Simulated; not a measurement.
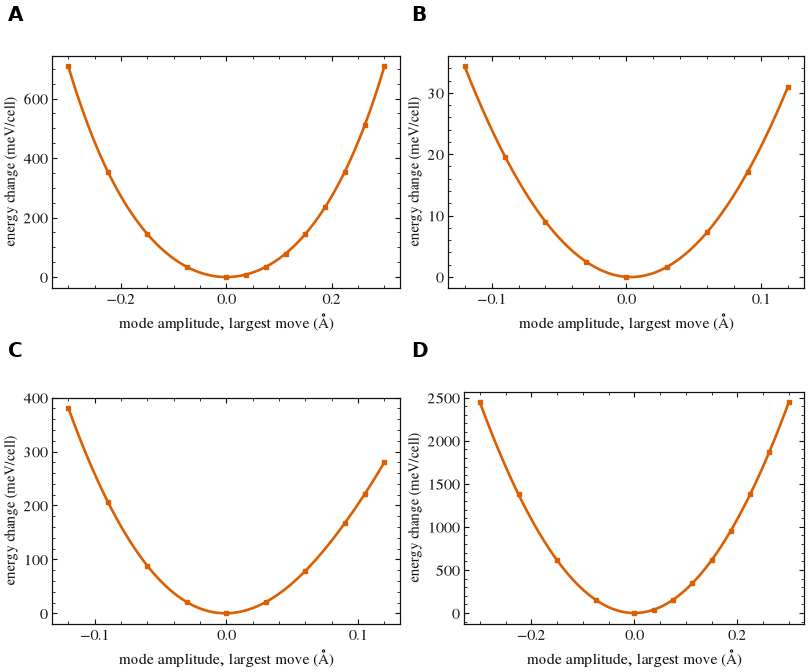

Each panel shows the energy change against mode amplitude for one of these solids: AlCu₃, Fm-3m (No. 225), 12.0 Å³/atom; SiGe, P6_3mc (No. 186), 21.3 Å³/atom; SnO, Cmce (No. 64), 17.2 Å³/atom; WS₂, R3m (No. 160), 18.2 Å³/atom.

Calculation: a normal mode of the cell frozen into a crystal at growing amplitude, by plane-wave density functional theory with PAW datasets, free energies less that of the undisturbed cell, pressure positive in compression; scalar-relativistic. Level: PBEsol, no spin polarisation.

### Which panel belongs to which solid?

A is AlCu₃ (energy change from 0.0 meV/cell to 708.2 meV/cell); B is SnO (energy change from 0.0 meV/cell to 34.3 meV/cell); C is SiGe (energy change from 0.0 meV/cell to 381.1 meV/cell); D is WS₂ (energy change from 0.0 meV/cell to 2444.3 meV/cell).

For SiGe, limits of the calculation: gap closes along the scan on a mesh chosen for the insulator; narrow smearing for a metal; reference crystal is not relaxed.

Run times: 36 of the runs behind this (PBEsol single point; inputs of 4 to 8 atoms) took 2.9 to 72 s of wall time each (median 14 s), on 2 threads of various Intel Xeon processors. The hosts were shared, and the program was a development build.
